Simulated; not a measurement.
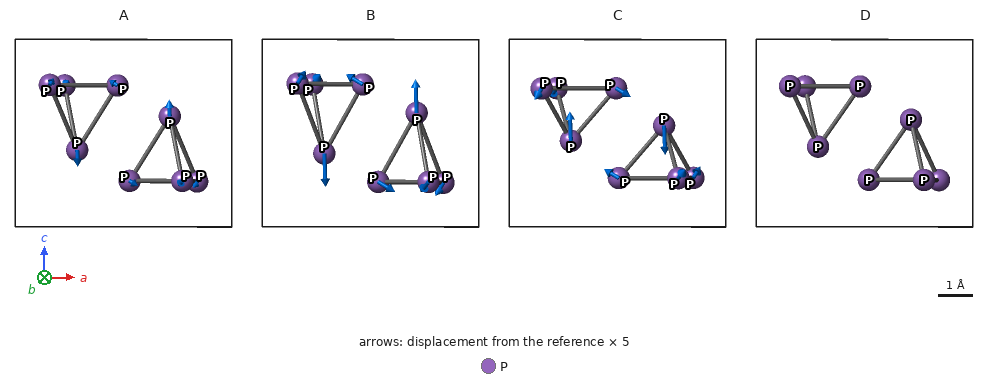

Solid P (C2/m): a normal mode at the zone centre is frozen in with the cell fixed, the amplitude being the largest displacement of an atom. The picture is a ball-and-stick view of the cell of the calculation, seen along the b axis. Blue arrows: displacements from the reference.

Method: DFT r2SCAN, scalar-relativistic, plane waves, PAW. (plane-wave cutoff 500 eV; k-point mesh 4 × 4 × 4; occupations gaussian; smearing width 0.05 eV; no spin polarisation). Energies (free energies at the smearing named) are counted from the relaxed crystal.

### Order these geometries by energy, lowest first.

Lowest first: D (the amplitude 0.00 Å, 0.00 eV/cell), A (the amplitude −0.10 Å, 0.54 eV/cell), C (the amplitude 0.175 Å, 1.58 eV/cell), B (the amplitude −0.20 Å, 2.23 eV/cell). Over the whole scan: the harmonic wavenumber of the mode is 481 cm⁻¹, a stable vibration. The lowest computed point lies at the amplitude 0.00 Å (0.00 eV/cell). The end points stand at 2.23 eV/cell (−0.20 Å) and 2.06 eV/cell (0.20 Å). The well is nearly symmetric. At the highest point the shortest interatomic distance is 2.00 Å, against 2.19 Å in the reference. The distortion keeps the space group C2/m.

Limits of the set-up: without a dispersion correction the spacing of layers or molecules that only dispersion holds together is unreliable.

Wall time of the runs, where recorded: r2SCAN single point (10 runs, 8 atoms), 9.2 to 12 s each; r2SCAN phonon run, 4.2 min. They ran on 2 threads of AMD EPYC 7R32 (Zen 2). Launch command: `dft run input.yaml --threads 2 --pin off --max-ram 5120MiB --backend cpu --events-out ev --progress --plain --runs-dir out`. This isn't a like-for-like benchmark. The hosts were shared, so the times are rough. The program was a development build.
